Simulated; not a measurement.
Geometry relaxation of C48NO (part 5 of 5)

The same run, continued: C48NO (slab, 50 atoms in the cell); DFT PBE+D3(BJ), scalar-relativistic, plane waves, PAW, spin-polarised; cutoff 420 eV, 3×2×1 k-mesh, Gaussian smearing of 0.05 eV, collinear spins. The structure derives from an entry of the Crystallography Open Database. The input holds or restrains some coordinates. It belongs to a series of runs on one base structure; here: 1 NO a cell, upright, over a hollow C-C-C site.

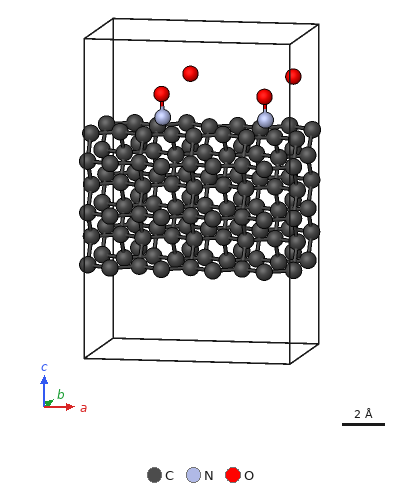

**Figure 1.** The geometry at step 11 of the log (ball-and-stick view of the 2 × 1 repeat of the cell, with the vacuum cut short, seen slightly off an axis).

### File populations.tsv, continued
```
22	C	1_2P	-	1.534044	1.502259
23	C	0_2S	-	0.477022	0.471838
23	C	1_2P	-	1.530779	1.504468
24	C	0_2S	-	0.473540	0.475772
24	C	1_2P	-	1.512554	1.523135
25	C	0_2S	-	0.477993	0.484765
25	C	1_2P	-	1.498375	1.525716
26	C	0_2S	-	0.473540	0.475772
26	C	1_2P	-	1.512554	1.523135
27	C	0_2S	-	0.477993	0.484765
27	C	1_2P	-	1.498375	1.525716
28	C	0_2S	-	0.482044	0.475699
28	C	1_2P	-	1.530164	1.500283
29	C	0_2S	-	0.484025	0.478595
29	C	1_2P	-	1.526273	1.500310
30	C	0_2S	-	0.481760	0.474868
30	C	1_2P	-	1.531104	1.497722
31	C	0_2S	-	0.472376	0.469609
31	C	1_2P	-	1.528522	1.512625
32	C	0_2S	-	0.475204	0.482052
32	C	1_2P	-	1.483816	1.518644
33	C	0_2S	-	0.471804	0.478903
33	C	1_2P	-	1.492081	1.521480
34	C	0_2S	-	0.464195	0.470413
34	C	1_2P	-	1.503904	1.530869
35	C	0_2S	-	0.464113	0.473021
35	C	1_2P	-	1.489661	1.539979
36	C	0_2S	-	0.477721	0.467059
36	C	1_2P	-	1.530204	1.487983
37	C	0_2S	-	0.477869	0.464780
37	C	1_2P	-	1.543890	1.479856
38	C	0_2S	-	0.477721	0.467059
38	C	1_2P	-	1.530204	1.487983
39	C	0_2S	-	0.477869	0.464780
39	C	1_2P	-	1.543890	1.479856
40	C	0_2S	-	0.465950	0.516832
40	C	1_2P	-	1.248806	1.743558
41	C	0_2S	-	0.489833	0.504377
41	C	1_2P	-	1.459829	1.541264
42	C	0_2S	-	0.465950	0.516832
42	C	1_2P	-	1.248806	1.743558
43	C	0_2S	-	0.489833	0.504377
43	C	1_2P	-	1.459829	1.541264
44	C	0_2S	-	0.485058	0.473977
44	C	1_2P	-	1.495319	1.441174
45	C	0_2S	-	0.516164	0.459161
45	C	1_2P	-	1.761749	1.211898
46	C	0_2S	-	0.497411	0.462684
46	C	1_2P	-	1.691525	1.357443
47	C	0_2S	-	0.535538	0.465729
47	C	1_2P	-	1.819916	1.165278
48	N	0_2S	-	0.716219	0.691041
48	N	1_2P	-	1.759157	1.619997
49	O	0_2S	-	0.863978	0.861596
49	O	1_2P	-	2.307324	2.119842
```

### Trajectory as extended XYZ (Å, eV, eV/Å), 2 of the 11 frames kept, from step=1 to step=11
```
50
Lattice="5.0302 0.0000 0.0000 0.0000 7.1138 0.0000 0.0000 0.0000 25.4477" Properties=species:S:1:pos:R:3:forces:R:3 step=1 energy=-12968.99138
C     1.2575    3.5569    8.0000    0.0000   4.0243   0.9462
C     1.2575    0.0000    8.0000    0.0000   4.0175   0.9498
C     3.7727    3.5569    8.0000    0.0000   4.0384   0.9478
C     3.7727    0.0000    8.0000    0.0000   4.0269   0.9658
C     2.5151    4.4461    8.0000   -0.0057  -4.0345   0.9643
C     2.5151    0.8892    8.0000   -0.0036  -4.0250   0.9537
C     0.0000    4.4461    8.0000    0.0057  -4.0345   0.9643
C     0.0000    0.8892    8.0000    0.0036  -4.0250   0.9537
C     2.5151    5.3353    9.2576   -0.0019   0.9498  -1.0229
C     2.5151    1.7784    9.2576   -0.0015   0.9391  -1.0348
C     0.0000    5.3353    9.2576    0.0019   0.9498  -1.0229
C     0.0000    1.7784    9.2576    0.0015   0.9391  -1.0348
C     3.7727    6.2246    9.2576    0.0000  -0.9578  -1.0565
C     3.7727    2.6677    9.2576    0.0000  -0.9258  -1.0169
C     1.2575    6.2246    9.2576    0.0000  -0.9474  -1.0351
C     1.2575    2.6677    9.2576    0.0000  -0.9387  -1.0411
C     3.7727    0.0000   10.5151    0.0000   0.4458   0.0979
C     3.7727    3.5569   10.5151    0.0000   0.4110   0.0375
C     1.2575    0.0000   10.5151    0.0000   0.4433   0.0402
C     1.2575    3.5569   10.5151    0.0000   0.4296   0.0474
C     0.0000    0.8892   10.5151    0.0209  -0.4166   0.0529
C     0.0000    4.4461   10.5151   -0.0056  -0.4569   0.0505
C     2.5151    0.8892   10.5151   -0.0209  -0.4166   0.0529
C     2.5151    4.4461   10.5151    0.0056  -0.4569   0.0505
C     0.0000    1.7824   11.7661    0.0047  -0.0756   0.0429
C     0.0000    5.3393   11.7661    0.0303   0.0054   0.0500
C     2.5151    1.7824   11.7661   -0.0047  -0.0756   0.0429
C     2.5151    5.3393   11.7661   -0.0303   0.0054   0.0500
C     1.2575    2.6637   11.7661    0.0000   0.0808  -0.0603
C     1.2575    6.2206   11.7661    0.0000   0.0158   0.0483
C     3.7727    2.6637   11.7661    0.0000   0.0814   0.0281
C     3.7727    6.2206   11.7661    0.0000   0.0281  -0.0079
C     1.2575    3.5897   13.0628    0.0000  -0.3405  -0.3502
C     1.2575    0.0329   13.0628    0.0000   0.0274  -0.2762
C     3.7727    3.5897   13.0628    0.0000  -0.3005  -0.3150
C     3.7727    0.0329   13.0628    0.0000  -0.1295  -0.3299
C     2.5151    4.4133   13.0628    0.0883   0.0542  -0.1811
C     2.5151    0.8564   13.0628   -0.1327   0.1876  -0.6311
C     0.0000    4.4133   13.0628   -0.0883   0.0542  -0.1811
C     0.0000    0.8564   13.0628    0.1327   0.1876  -0.6311
C     2.5151    5.4397   14.1279   -0.2451  -0.2531   0.1439
C     2.5151    1.8828   14.1279    0.4614  -0.3077   0.8081
C     0.0000    5.4397   14.1279    0.2451  -0.2531   0.1439
C     0.0000    1.8828   14.1279   -0.4614  -0.3077   0.8081
C     3.7727    6.1202   14.1279    0.0000   0.4472   0.5009
C     3.7727    2.5633   14.1279    0.0000   0.9924  -0.3430
C     1.2575    6.1202   14.1279    0.0000   0.0951   0.4102
C     1.2575    2.5633   14.1279    0.0000   0.4356   0.4712
N     3.7727    0.9240   15.7579    0.0000  -0.8003   0.5820
O     3.7727    0.9240   16.9179    0.0000   0.1651  -0.6340
50
Lattice="5.0302 0.0000 0.0000 0.0000 7.1138 0.0000 0.0000 0.0000 25.4477" Properties=species:S:1:pos:R:3:forces:R:3 step=11 energy=-12969.68803
C     1.2575    3.5569    8.0000    0.0000   4.0108   0.9571
C     1.2575    0.0000    8.0000    0.0000   4.0218   0.9527
C     3.7727    3.5569    8.0000    0.0000   4.0065   0.9779
C     3.7727    0.0000    8.0000    0.0000   4.0314   0.9372
C     2.5151    4.4461    8.0000    0.0038  -4.0168   0.9647
C     2.5151    0.8892    8.0000    0.0065  -4.0255   0.9340
C     0.0000    4.4461    8.0000   -0.0038  -4.0168   0.9647
C     0.0000    0.8892    8.0000   -0.0065  -4.0255   0.9340
C     2.5151    5.3353    9.2576    0.0057   0.9821  -0.9718
C     2.5151    1.7784    9.2576   -0.0009   0.8949  -1.0398
C     0.0000    5.3353    9.2576   -0.0057   0.9821  -0.9718
C     0.0000    1.7784    9.2576    0.0009   0.8949  -1.0398
C     3.7727    6.2246    9.2576    0.0000  -0.8725  -1.0667
C     3.7727    2.6677    9.2576    0.0000  -0.9513  -1.0273
C     1.2575    6.2246    9.2576    0.0000  -0.9473  -1.0325
C     1.2575    2.6677    9.2576    0.0000  -0.9805  -0.9486
C     3.7727    0.0000   10.5151    0.0000   0.2354  -0.1745
C     3.7727    3.5569   10.5151    0.0000   0.5162   0.0559
C     1.2575    0.0000   10.5151    0.0000   0.3675   0.1830
C     1.2575    3.5569   10.5151    0.0000   0.5076   0.2043
C     0.0000    0.8892   10.5151    0.0551  -0.3061  -0.0307
C     0.0000    4.4461   10.5151    0.0825  -0.4995   0.1373
C     2.5151    0.8892   10.5151   -0.0551  -0.3061  -0.0307
C     2.5151    4.4461   10.5151   -0.0825  -0.4995   0.1373
C     0.0013    1.7906   11.7644    0.0066  -0.0023  -0.0003
C     0.0048    5.3298   11.7754   -0.0035   0.0014   0.0015
C     2.5138    1.7906   11.7644   -0.0066  -0.0023  -0.0003
C     2.5103    5.3298   11.7754    0.0035   0.0014   0.0015
C     1.2575    2.6730   11.7791    0.0000   0.0033   0.0051
C     1.2575    6.2165   11.7763    0.0000   0.0043  -0.0056
C     3.7727    2.6711   11.7663    0.0000   0.0078  -0.0049
C     3.7727    6.2124   11.7607    0.0000  -0.0043  -0.0072
C     1.2575    3.5481   13.1013    0.0000  -0.0060   0.0020
C     1.2575    0.0479   13.0544    0.0000   0.0052   0.0017
C     3.7727    3.5692   13.0682    0.0000   0.0093   0.0062
C     3.7727    0.0161   12.9762    0.0000  -0.0049  -0.0019
C     2.5212    4.4227   13.0905    0.0019   0.0053  -0.0078
C     2.5201    0.8825   13.0159   -0.0113  -0.0051   0.0063
C    -0.0061    4.4227   13.0905   -0.0019   0.0053  -0.0078
C    -0.0050    0.8825   13.0159    0.0113  -0.0051   0.0063
C     2.5034    5.4548   14.1832    0.0034  -0.0087  -0.0026
C     2.5513    1.8006   14.2362   -0.0183  -0.0093  -0.0077
C     0.0117    5.4548   14.1832   -0.0034  -0.0087  -0.0026
C    -0.0362    1.8006   14.2362    0.0183  -0.0093  -0.0077
C     3.7727    6.2690   14.2302    0.0000   0.0064  -0.0026
C     3.7727    2.5741   14.1772    0.0000  -0.0091   0.0170
C     1.2575    6.1420   14.1843    0.0000   0.0064  -0.0069
C     1.2575    2.5140   14.2544    0.0000  -0.0120  -0.0080
N     3.7727    0.3255   15.3177    0.0000   0.0309   0.0187
O     3.7727    0.0580   16.4857    0.0000  -0.0038   0.0014
```

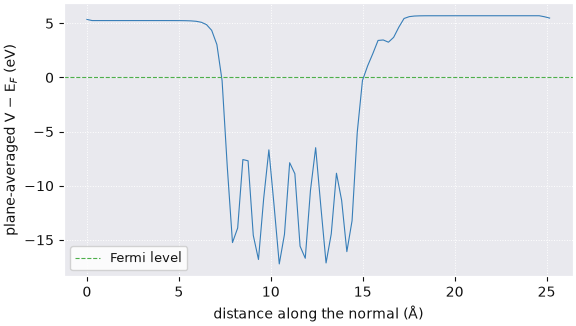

**Figure 2.** Plane average of the electrostatic potential energy of an electron across the cell, from the Fermi level. The vacuum level lies 5.70 eV above the Fermi level on the upper side and 5.26 eV on the lower.

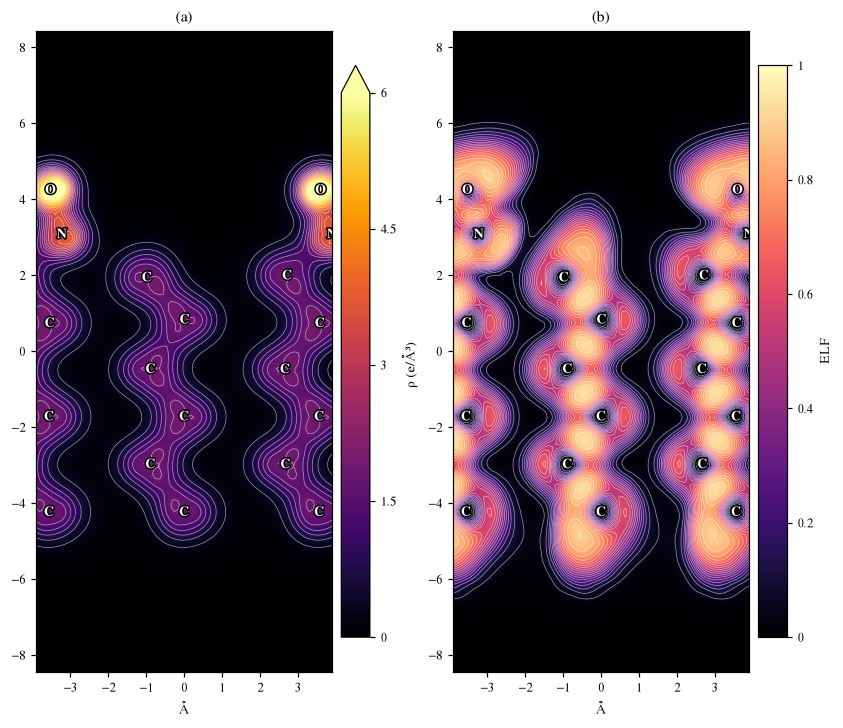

**Figure 3.** (a) valence charge density (pseudo); (b) ELF on the (100) plane of the calculation cell, a cut from vacuum to vacuum. The section cuts through C, N and O sites. N–O (1.20 Å): ρ at the midpoint is about 3.7 e/Å³; the ELF peaks at about 0.85 between the atoms (inside overlapping PAW spheres, so only a guide); a double or triple bond. C–C (1.49 Å): ρ at the midpoint is about 1.8 e/Å³; the ELF peaks at about 0.95 between the atoms (a covalent bond). C–C (1.58 Å): the density is about 1.5 e/Å³ at the midpoint; the ELF peaks at about 0.95 between the atoms (localised, shared-pair bonding). The density dies away to nearly zero in the vacuum. The plotted fields are those of the smooth pseudo-waves, so they aren't physical inside the PAW spheres.

### Key numbers

| quantity | value |
| --- | --- |
| outcome | converged under the restraints of the input |
| electrons treated | 203 |
| free energy | −12969.6880 eV |
| vacuum level above the Fermi level, top face | 5.70 eV |
| vacuum level above the Fermi level, bottom face | 5.26 eV |
| Fermi energy | 0.573 eV |
| gap on the k-point mesh | 0.33 eV |
| net moment of the cell | 1.00 μB |
| integrated absolute moment | 9.00 μB |
| final volume | 910.62 Å³ |
| vacuum level above the Fermi level (upper face) | 5.70 eV |
| largest force (length of the vector) at the end, held atoms and coordinates included | 4.139 eV/Å |
| hardware | 4 threads of AMD EPYC (Zen 5), 16 GiB of memory available, shared host |
| wall time | 3 min (CPU time 12 min) |
| peak memory | 3.1 GiB |

### Remarks

Warnings of the run: the exchange-correlation potential is rough where the density is thin.
